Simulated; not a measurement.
Input

```
crystal:
  lattice:
    - [0.0, 2.56477, 2.56477]
    - [2.56477, 0.0, 2.56477]
    - [2.56477, 2.56477, 0.0]
  atoms:
    - { symbol: Cl, position: [0.5, 0.5, 0.5] }
    - { symbol: Li, position: [0.0, 0.0, 0.0] }
hamiltonian:
  xc: r2scan0
  pseudopotentials: { kind: paw }
kpoints:
  mp_grid: { grid: [5, 5, 5] }
  band_path:
    path:
      - [[0.0, 0.0, 0.0], [0.5, 0.0, 0.5], [0.5, 0.25, 0.75], [0.375, 0.375, 0.75], [0.0, 0.0, 0.0], [0.5, 0.5, 0.5], [0.625, 0.25, 0.625], [0.5, 0.25, 0.75], [0.5, 0.5, 0.5], [0.375, 0.375, 0.75]]
      - [[0.625, 0.25, 0.625], [0.5, 0.0, 0.5]]
    npoints: 4
scf:
  occupations: { method: fermi_dirac, width: 0.05 }
  n_extra_bands: 6
output:
  forces: true
  stress: true
  eigenvalues: true
  fatbands: false
  write_density: true
  write_potential: true
  elf: true
  volumetric_format: npy
```

Run with:

```sh
dft run input.yaml --threads 2 --pin off --max-ram 5632MiB --backend cpu --events-out ev --progress --plain --runs-dir out
```

Below, planes, directions and counts refer to the conventional cell (a = 5.13 Å, b = 5.13 Å, c = 5.13 Å, α = 90.00°, β = 90.00°, γ = 90.00°).

Space group Fm-3m.

Level of theory: Kohn-Sham DFT of a periodic cell, r2SCAN0, built-in PAW.

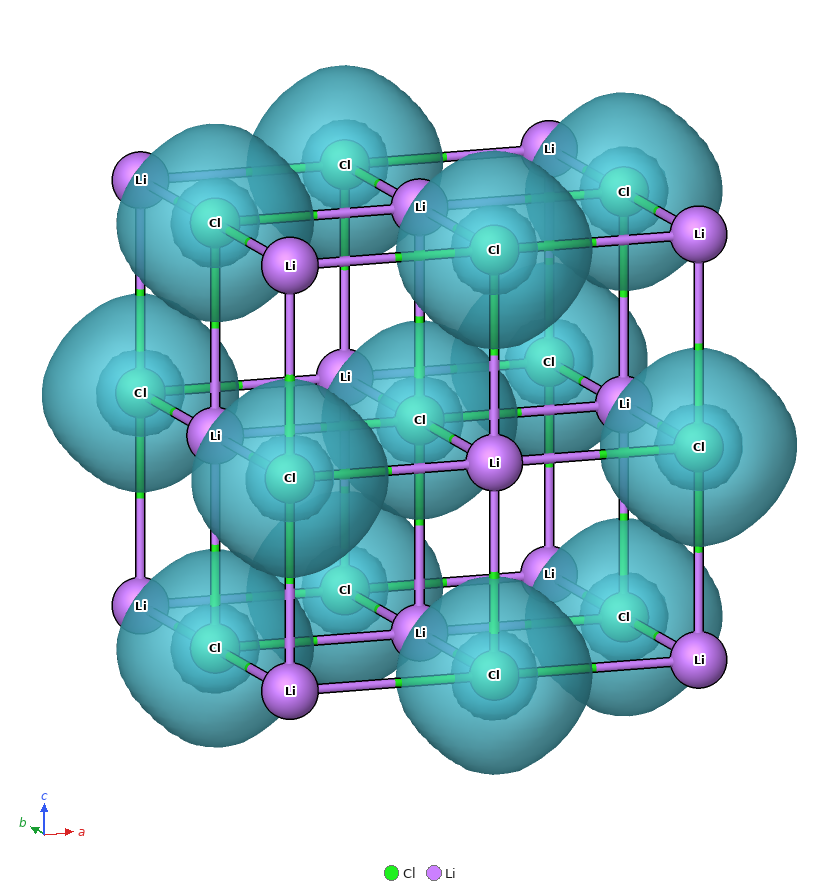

LiCl. Isosurface of the ELF at 0.8 (cyan), seen slightly off an axis. Only the valence region is drawn (cores and ρ < 0.01 e/Å³ removed). Sticks mark near contacts.

In a PAW calculation such maps are meaningful between the atoms, not at the nuclei.

Identify the bonds, lone pairs and shells in this picture.

The surface consists of four regions wrapped around Cl (the valence shell of each), counted in one cell of 8 atoms. Regions shared between cells count once. Profiles from the grid: Li–Cl (2.56 Å): the ELF peaks at about 0.90 in the valence shell of Cl, 0.8 Å from its nucleus, and falls to about 0 next to Li (an ionic contact with no shared pair).

Does the calculation give a band gap?

It is gapped, with a Kohn–Sham gap of 9.0 eV on the k-point mesh, an upper bound to the gap of this method.

The r2SCAN0 band structure behind this (2 atoms in its input) needed 92 s of wall time on 2 threads of Arm Neoverse V1, with a peak memory of 0.7 GiB. The host was shared, so the time is rough. The program was a development build.
